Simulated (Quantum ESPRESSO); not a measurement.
# Run report: InTe, phonon calculation (part 1 of 2)

- system: InTe (2 atoms in the cell)
- method: Kohn-Sham DFT of a periodic cell, PBEsol, GBRV 1.5 PBEsol, no spin polarisation (Quantum ESPRESSO 7.5)

The structure derives from an entry of the Crystallography Open Database.

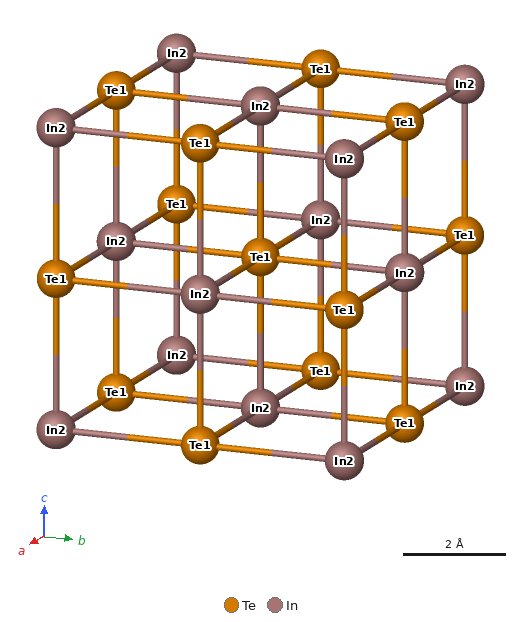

Fig. 1: The structure (ball-and-stick view of the cell 4 times as large as that of the calculation, set on its symmetry axes, seen slightly off an axis; atoms are numbered from 1 in the order of the input).

Key numbers:

```json
{"quantity": "outcome", "value": "converged"}
{"quantity": "space group (tolerance 0.01 Å)", "value": "Fm-3m (225)"}
{"quantity": "electrons treated", "value": "19"}
{"quantity": "free energy", "value": "−2172.3368 eV"}
{"quantity": "Fermi energy", "value": "8.262 eV"}
{"quantity": "gap on the k-point mesh", "value": "none (metallic)"}
{"quantity": "pressure", "value": "−0.46 GPa"}
{"quantity": "largest force (length of the vector)", "value": "under 0.001 eV/Å"}
{"quantity": "hardware", "value": "1 thread of AMD EPYC (Zen 4), 16 GiB of memory available, shared host"}
{"quantity": "wall time", "value": "2.6 min"}
{"quantity": "peak memory", "value": "0.21 GiB"}
```

Remarks:

Settings noted for this run: startingwfc set to random.

Input file:
```
&CONTROL
  calculation = 'scf'
  prefix = 'pwscf'
  outdir = './tmp'
  pseudo_dir = './pseudo'
  tprnfor = .true.
  tstress = .true.
  disk_io = 'low'
/
&SYSTEM
  ibrav = 0
  nat = 2
  ntyp = 2
  ecutwfc = 45
  ecutrho = 360
  nbnd = 16
  occupations = 'smearing'
  smearing = 'mv'
  degauss = 0.00999582
/
&ELECTRONS
  conv_thr = 4d-10
  electron_maxstep = 120
  mixing_beta = 0.5
  startingwfc = 'random'
/
ATOMIC_SPECIES
Te   127.6000 te_pbesol_v1.uspp.F.UPF
In   114.8180 in_pbesol_v1.4.uspp.F.UPF
CELL_PARAMETERS angstrom
   0.0000000000    3.0800000000    3.0800000000
   3.0800000000    0.0000000000    3.0800000000
   3.0800000000    3.0800000000    0.0000000000
ATOMIC_POSITIONS angstrom
Te     3.0800000000    3.0800000000    3.0800000000
In     0.0000000000    0.0000000000    0.0000000000
K_POINTS automatic
8 8 8 0 0 0
```

File scf2.in:
```
&CONTROL
  calculation = 'scf'
  prefix = 'pwscf'
  outdir = './tmp'
  pseudo_dir = './pseudo'
  tprnfor = .true.
  tstress = .true.
  disk_io = 'low'
/
&SYSTEM
  ibrav = 0
  nat = 2
  ntyp = 2
  ecutwfc = 45
  ecutrho = 360
  nbnd = 16
  occupations = 'smearing'
  smearing = 'mv'
  degauss = 0.00999582
/
&ELECTRONS
  conv_thr = 1d-13
  electron_maxstep = 120
  mixing_beta = 0.5
  startingwfc = 'file'
  startingpot = 'file'
/
ATOMIC_SPECIES
Te   127.6000 te_pbesol_v1.uspp.F.UPF
In   114.8180 in_pbesol_v1.4.uspp.F.UPF
CELL_PARAMETERS angstrom
   0.0000000000    3.0800000000    3.0800000000
   3.0800000000    0.0000000000    3.0800000000
   3.0800000000    3.0800000000    0.0000000000
ATOMIC_POSITIONS angstrom
Te     3.0800000000    3.0800000000    3.0800000000
In     0.0000000000    0.0000000000    0.0000000000
K_POINTS automatic
8 8 8 0 0 0
```

File ph.in:
```
phonons of InTe
&INPUTPH
  prefix = 'pwscf'
  outdir = './tmp'
  tr2_ph = 1d-16
  fildyn = 'dyn'
  niter_ph = 60
  alpha_mix(1) = 0.4
/
0.0000000000 0.0000000000 0.0000000000
```

File dynmat.in:
```
&INPUT
  fildyn = 'dyn'
  asr = 'crystal'
  filout = 'dynmat.eig'
/
```

File dyn:
```
Dynamical matrix file
phonons of InTe                                                            
  2    2   0   8.2312270   0.0000000   0.0000000   0.0000000   0.0000000   0.0000000
Basis vectors
      0.000000000    0.707106781    0.707106781
      0.707106781    0.000000000    0.707106781
      0.707106781    0.707106781    0.000000000
           1  'Te     '    116300.28542066456     
           2  'In     '    104650.20510524971     
    1    1      0.7071067812      0.7071067812      0.7071067812
    2    2      0.0000000000      0.0000000000      0.0000000000

     Dynamical  Matrix in cartesian axes

     q = (    0.000000000   0.000000000   0.000000000 ) 

    1    1
  0.03561008   0.00000000     0.00000000   0.00000000     0.00000000   0.00000000
  0.00000000   0.00000000     0.03561008   0.00000000     0.00000000   0.00000000
  0.00000000   0.00000000     0.00000000   0.00000000     0.03561008   0.00000000
    1    2
 -0.03575626   0.00000000     0.00000000   0.00000000     0.00000000   0.00000000
  0.00000000   0.00000000    -0.03575626   0.00000000     0.00000000   0.00000000
  0.00000000   0.00000000     0.00000000   0.00000000    -0.03575626   0.00000000
    2    1
 -0.03575626   0.00000000     0.00000000   0.00000000     0.00000000   0.00000000
  0.00000000   0.00000000    -0.03575626   0.00000000     0.00000000   0.00000000
  0.00000000   0.00000000     0.00000000   0.00000000    -0.03575626   0.00000000
    2    2
  0.03540453   0.00000000    -0.00000000   0.00000000    -0.00000000   0.00000000
 -0.00000000   0.00000000     0.03540453   0.00000000    -0.00000000   0.00000000
 -0.00000000   0.00000000    -0.00000000   0.00000000     0.03540453   0.00000000

     Diagonalizing the dynamical matrix

     q = (    0.000000000   0.000000000   0.000000000 ) 

 **************************************************************************
     freq (    1) =      -0.156230 [THz] =      -5.211288 [cm-1]
 (  0.421166  0.000000 -0.320155  0.000000  0.467439  0.000000 ) 
 (  0.422534  0.000000 -0.321195  0.000000  0.468956  0.000000 ) 
     freq (    2) =      -0.156230 [THz] =      -5.211288 [cm-1]
 (  0.451281  0.000000 -0.162588  0.000000 -0.517967  0.000000 ) 
 (  0.452746  0.000000 -0.163116  0.000000 -0.519649  0.000000 ) 
     freq (    3) =      -0.156230 [THz] =      -5.211288 [cm-1]
 (  0.342554  0.000000  0.607820  0.000000  0.107660  0.000000 ) 
 (  0.343667  0.000000  0.609793  0.000000  0.108009  0.000000 ) 
     freq (    4) =       2.645735 [THz] =      88.252211 [cm-1]
 ( -0.405833  0.000000  0.012816  0.000000  0.533065 -0.000000 ) 
 (  0.449552  0.000000 -0.014197  0.000000 -0.590491  0.000000 ) 
     freq (    5) =       2.645735 [THz] =      88.252211 [cm-1]
 (  0.021151  0.000000  0.669758  0.000000  0.000000  0.000000 ) 
 ( -0.023429  0.000000 -0.741909  0.000000 -0.000000  0.000000 ) 
     freq (    6) =       2.645735 [THz] =      88.252211 [cm-1]
 ( -0.532799  0.000000  0.016826  0.000000 -0.406035  0.000000 ) 
 (  0.590196  0.000000 -0.018638  0.000000  0.449776  0.000000 ) 
 **************************************************************************
```

Command:
```bash
OMP_NUM_THREADS=1 pw.x -in pw.in > pw.out
OMP_NUM_THREADS=1 pw.x -in scf2.in > scf2.out
OMP_NUM_THREADS=1 ph.x -in ph.in > ph.out
OMP_NUM_THREADS=1 dynmat.x -in dynmat.in > dynmat.out
```

Log:
```
This program is part of the open-source Quantum ESPRESSO suite
     for quantum simulation of materials; please cite
         "P. Giannozzi et al., J. Phys.:Condens. Matter 21 395502 (2009);
         "P. Giannozzi et al., J. Phys.:Condens. Matter 29 465901 (2017);
         "P. Giannozzi et al., J. Chem. Phys. 152 154105 (2020);
          URL
     in publications or presentations arising from this work. More details at

     Message from routine setup:
     using ibrav=0 with symmetry is DISCOURAGED, use correct ibrav instead

     G-vector sticks info
     --------------------
     sticks:   dense  smooth     PW     G-vecs:    dense   smooth      PW
     Sum        1675     847    253                45527    16145    2733

     Using Slab Decomposition

     bravais-lattice index     =            0
     lattice parameter (alat)  =       8.2312  a.u.
     unit-cell volume          =     394.3472 (a.u.)^3
     number of atoms/cell      =            2
     number of atomic types    =            2
     number of electrons       =        19.00
     number of Kohn-Sham states=           16
     kinetic-energy cutoff     =      45.0000  Ry
     charge density cutoff     =     360.0000  Ry
     scf convergence threshold =      4.0E-10
     mixing beta               =       0.5000
     number of iterations used =            8  plain     mixing
     Exchange-correlation= SLA  PW   PSX  PSC
                           (   1   4  10   8   0   0   0)

     celldm(1)=   8.231227  celldm(2)=   0.000000  celldm(3)=   0.000000
     celldm(4)=   0.000000  celldm(5)=   0.000000  celldm(6)=   0.000000

     crystal axes: (cart. coord. in units of alat)
               a(1) = (   0.000000   0.707107   0.707107 )
               a(2) = (   0.707107   0.000000   0.707107 )
               a(3) = (   0.707107   0.707107   0.000000 )

     reciprocal axes: (cart. coord. in units 2 pi/alat)
               b(1) = ( -0.707107  0.707107  0.707107 )
               b(2) = (  0.707107 -0.707107  0.707107 )
               b(3) = (  0.707107  0.707107 -0.707107 )

     PseudoPot. # 1 for Te read from file:
     te_pbesol_v1.uspp.F.UPF
     Pseudo is Ultrasoft + core correction, Zval =  6.0
     Generated by new atomic code, or converted to UPF format
     Using radial grid of  891 points,  5 beta functions with:
                l(1) =   0
                l(2) =   0
                l(3) =   1
                l(4) =   1
                l(5) =   2
     Q(r) pseudized with  6 coefficients,  rinner =    1.800   1.800   1.800
                                                       1.800   1.800

     PseudoPot. # 2 for In read from file:
     in_pbesol_v1.4.uspp.F.UPF
     Pseudo is Ultrasoft + core correction, Zval = 13.0
     Generated by new atomic code, or converted to UPF format
     Using radial grid of  889 points,  6 beta functions with:
                l(1) =   0
                l(2) =   0
                l(3) =   1
                l(4) =   1
                l(5) =   2
                l(6) =   2
     Q(r) pseudized with  6 coefficients,  rinner =    1.400   1.400   1.400
                                                       1.400   1.400

     atomic species   valence    mass     pseudopotential
     Te                6.00   127.60000     Te( 1.00)
     In               13.00   114.81800     In( 1.00)

     48 Sym. Ops., with inversion, found

   Cartesian axes

     site n.     atom                  positions (alat units)
         1        Te     tau(   1) = (   0.7071068   0.7071068   0.7071068  )
         2        In     tau(   2) = (   0.0000000   0.0000000   0.0000000  )

     number of k points=    29  Marzari-Vanderbilt smearing, width (Ry)=  0.0100
                       cart. coord. in units 2pi/alat
        k(    1) = (   0.0000000   0.0000000   0.0000000), wk =   0.0039062
        k(    2) = (   0.0883883   0.0883883  -0.0883883), wk =   0.0312500
        k(    3) = (   0.1767767   0.1767767  -0.1767767), wk =   0.0312500
        k(    4) = (   0.2651650   0.2651650  -0.2651650), wk =   0.0312500
        k(    5) = (  -0.3535534  -0.3535534   0.3535534), wk =   0.0156250
        k(    6) = (   0.1767767   0.0000000   0.0000000), wk =   0.0234375
        k(    7) = (   0.2651650   0.0883883  -0.0883883), wk =   0.0937500
        k(    8) = (   0.3535534   0.1767767  -0.1767767), wk =   0.0937500
        k(    9) = (  -0.2651650  -0.4419417   0.4419417), wk =   0.0937500
        k(   10) = (  -0.1767767  -0.3535534   0.3535534), wk =   0.0937500
        k(   11) = (  -0.0883883  -0.2651650   0.2651650), wk =   0.0937500
        k(   12) = (   0.0000000  -0.1767767   0.1767767), wk =   0.0468750
        k(   13) = (   0.3535534   0.0000000   0.0000000), wk =   0.0234375
        k(   14) = (   0.4419417   0.0883883  -0.0883883), wk =   0.0937500
        k(   15) = (  -0.1767767  -0.5303301   0.5303301), wk =   0.0937500
        k(   16) = (  -0.0883883  -0.4419417   0.4419417), wk =   0.0937500
        k(   17) = (   0.0000000  -0.3535534   0.3535534), wk =   0.0468750
        k(   18) = (   0.5303301  -0.0000000   0.0000000), wk =   0.0234375
        k(   19) = (  -0.0883883  -0.6187184   0.6187184), wk =   0.0937500
        k(   20) = (   0.0000000  -0.5303301   0.5303301), wk =   0.0468750
        k(   21) = (  -0.7071068   0.0000000   0.0000000), wk =   0.0117188
        k(   22) = (   0.3535534   0.1767767   0.0000000), wk =   0.0937500
        k(   23) = (  -0.2651650  -0.4419417   0.6187184), wk =   0.1875000
        k(   24) = (  -0.1767767  -0.3535534   0.5303301), wk =   0.0937500
        k(   25) = (  -0.1767767  -0.5303301   0.7071068), wk =   0.0937500
        k(   26) = (  -0.0883883  -0.4419417   0.6187184), wk =   0.1875000
        k(   27) = (   0.0000000  -0.3535534   0.5303301), wk =   0.0937500
        k(   28) = (  -0.7071068   0.1767767  -0.0000000), wk =   0.0468750
        k(   29) = (  -0.7071068   0.3535534   0.0000000), wk =   0.0234375

     Dense  grid:    45527 G-vectors     FFT dimensions: (  50,  50,  50)

     Smooth grid:    16145 G-vectors     FFT dimensions: (  36,  36,  36)

     Initial potential from superposition of free atoms

     starting charge      17.4998, renormalised to      19.0000
     Starting wfcs are random

     Self-consistent Calculation

     iteration #  1     ecut=    45.00 Ry     beta= 0.50
     Davidson diagonalization with overlap
     ethr =  1.00E-02,  avg # of iterations =  8.8

     total energy              =    -158.91242625 Ry
     estimated scf accuracy    <       2.07223155 Ry

     iteration #  2     ecut=    45.00 Ry     beta= 0.50
     Davidson diagonalization with overlap
     ethr =  1.00E-02,  avg # of iterations =  2.0

     total energy              =    -159.62768512 Ry
     estimated scf accuracy    <       0.18546336 Ry

     iteration #  3     ecut=    45.00 Ry     beta= 0.50
     Davidson diagonalization with overlap
     ethr =  9.76E-04,  avg # of iterations =  2.6

     total energy              =    -159.66216582 Ry
     estimated scf accuracy    <       0.00402175 Ry

     iteration #  4     ecut=    45.00 Ry     beta= 0.50
     Davidson diagonalization with overlap
     ethr =  2.12E-05,  avg # of iterations =  7.1

     total energy              =    -159.66374909 Ry
     estimated scf accuracy    <       0.00030863 Ry
```
